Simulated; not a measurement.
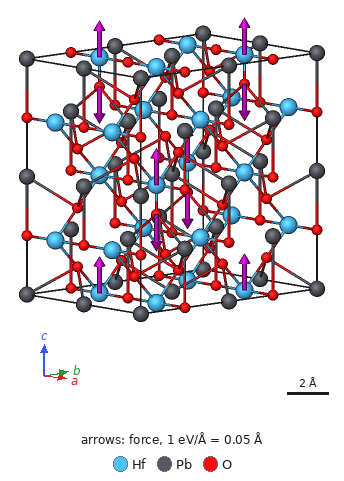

Starting geometry of a defect cell of composition Hf4Pb4O11 (cell charge +2) (started half-way along a vacancy jump, in the symmetry of that start) with the computed forces as purple arrows. A ball-and-stick model of the conventional cell (4 times the calculation's cell), seen from a free direction. Lengths and directions refer to the drawn axes.

Level of theory: DFT PBEsol, scalar-relativistic, plane waves, PAW.

The input:
```yaml
crystal:
  lattice:
    - [-4.1188547107, 4.1188547107, 4.1188547107]
    - [4.1188547107, -4.1188547107, 4.1188547107]
    - [4.1188547107, 4.1188547107, -4.1188547107]
  atoms:
    - { symbol: Hf, position: [0.5, 0.5, 0.5] }
    - { symbol: Hf, position: [0.0, 0.0, 0.5] }
    - { symbol: Hf, position: [0.0, 0.5, 0.0] }
    - { symbol: Hf, position: [0.5, 0.0, 0.0] }
    - { symbol: Pb, position: [0.0, 0.5, 0.5] }
    - { symbol: Pb, position: [0.5, 0.0, 0.5] }
    - { symbol: Pb, position: [0.5, 0.5, 0.0] }
    - { symbol: Pb, position: [0.0, 0.0, 0.0] }
    - { symbol: O, position: [0.0, 0.25, 0.75] }
    - { symbol: O, position: [0.0, 0.75, 0.25] }
    - { symbol: O, position: [0.5, 0.25, 0.25] }
    - { symbol: O, position: [0.375, 0.625, 0.5] }
    - { symbol: O, position: [0.75, 0.0, 0.25] }
    - { symbol: O, position: [0.75, 0.5, 0.75] }
    - { symbol: O, position: [0.25, 0.0, 0.75] }
    - { symbol: O, position: [0.25, 0.25, 0.5] }
    - { symbol: O, position: [0.75, 0.75, 0.5] }
    - { symbol: O, position: [0.75, 0.25, 0.0] }
    - { symbol: O, position: [0.25, 0.75, 0.0] }
total_charge: 2
basis:
  ecutwfc: 420
kpoints:
  mp_grid: { grid: [4, 4, 4] }
hamiltonian:
  xc: pbesol
scf:
  occupations: { method: gaussian, width: 0.05 }
output:
  forces: true
  stress: true
  eigenvalues: true
  write_density: true
  write_potential: true
  elf: true
  volumetric_format: npy
relax:
  adjacent_minimum: "off"
  f_tol: 0.02
  max_steps: 60
  escape_saddle: false
```

Run as
```bash
dft run input.yaml --threads 4 --pin off --max-ram 9216MiB --backend cpu --events-out ev --progress --plain --runs-dir out
```

What follows when this structure is relaxed?

Answer. It isn't relaxed: the largest force vector, on O atoms, is 36.93 eV/Å. The final displacements follow the starting forces only in part (cosine between the two patterns 0.34). The energy falls by 8.250 eV per cell of the calculation in 9 accepted moves (10 points after the start). Largest force component: 26 eV/Å at the start, 0.017 eV/Å at the end. 1 step only repeated the SCF at the same geometry. The largest moves, 0.39 Å, are those of O11 and O14. O14 goes along [0 1 −1]. Largest moves by element: O 0.39 Å, Pb 0.33 Å, Hf 0.20 Å. The lattice vectors keep their values. Near-neighbour distances that change, for instance: Hf1–O12 1.456 → 1.937 Å, Pb5–O10 2.912 → 2.449 Å, Pb7–O19 2.912 → 2.486 Å, Pb7–O13 2.912 → 2.597 Å. Among the angles between lasting bonds that change: O11–Hf1–O14 90.0° → 121.0°, Hf1–O11–Hf4 180.0° → 152.9°, O9–Hf3–O10 180.0° → 153.5°. The run took 100 s on 4 threads of AMD EPYC 9R45 96-Core Processor (Zen 5), with other jobs on the host, peak memory 1.4 GiB.

Limits of the set-up: the periodic images lie only 7.1 Å apart, so the values are limited by the cell's size; the cell is charged, on a uniform background, and energies carry no finite-size correction.
